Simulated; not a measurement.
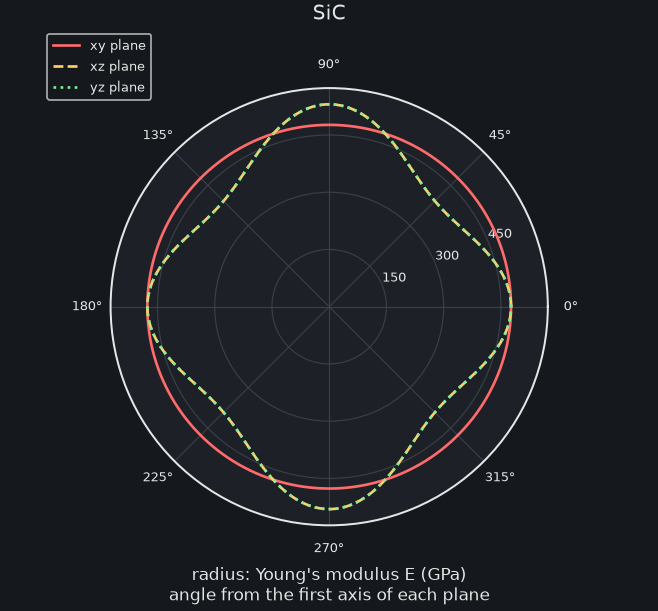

The picture above shows the Young's modulus as a function of direction in the xy, xz and yz planes for SiC, space group P6_3mc (No. 186).

Starting cell:
```xyz
4
Lattice="3.0760 0.0000 0.0000 -1.5380 2.6639 0.0000 0.0000 0.0000 5.0480" Properties=species:S:1:pos:R:3 pbc="T T T"
Si    1.5380    0.8880    2.5240
Si    0.0000    1.7759    0.0000
C     1.5380    0.8880    4.4675
C     0.0000    1.7759    1.9435
```

Computed with an electronic-structure code: plane-wave DFT, no spin polarisation; elastic constants in Voigt order on the axes of the given cell. Level: LDA.

```csv
setting,value
k mesh,7×7×4
occupations,fixed
potentials,built-in PAW
wave cutoff,420 eV
density cutoff,1680 eV
program settings,xc grid level 1
```

Question: How anisotropic is Young's modulus?

Answer: Over all directions E runs from 391 to 530 GPa, a ratio of 1.36.

Question: What is E along the Cartesian axes and along their diagonal?

Answer: E is 477 GPa along x, 477 GPa along y and 530 GPa along z, and 396 GPa along the body diagonal x + y + z.

Limits of the calculation: cell stressed by over 3 GPa.

Time and hardware: the LDA elastic-constant run behind this (4 atoms in its input) needed 51 s of wall time on 2 threads of Intel Xeon at 2.5 GHz (Skylake/Cascade Lake), with a peak memory of 0.37 GiB. The host was shared, and the program was a development build.
